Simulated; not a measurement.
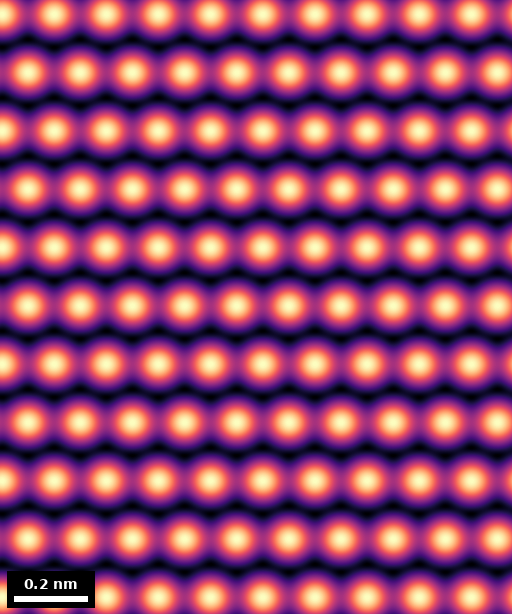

iDPC-like image of Al (Im-3m, No. 229). Simulated as the projected potential of neutral atoms (B = 0.3 Å²) blurred by a 0.76 Å probe, the thin-sample limit of integrated differential phase contrast. The display is stretched by a gamma of 0.65; percentages refer to the linear signal. Structure: the geometry relaxed with DFT r2SCAN, scalar-relativistic, plane waves, PAW.

```
Al
1.0
     3.18924    0.00000    0.00000
     0.00000    3.18924    0.00000
     0.00000    0.00000    3.18924
Al
2
Direct
  0.00000 0.00000 0.00000
  0.50000 0.50000 0.50000
```

Question: Along which zone axis is the crystal seen: [210], [221], [111] or [001]? (Directions equivalent by symmetry count as one.)

Answer: [210]. The projected cells are 1.43 × 1.75 Å, 114° for [210]; 0.75 × 2.26 Å, 90° for [221]; 2.60 × 2.60 Å, 120° for [111]; 2.26 × 2.26 Å, 90° for [001], and the image repeats as the [210] one does.

The r2SCAN cell relaxation behind this took 25 s (wall time) on one thread (processor not recorded). The program was a development build.
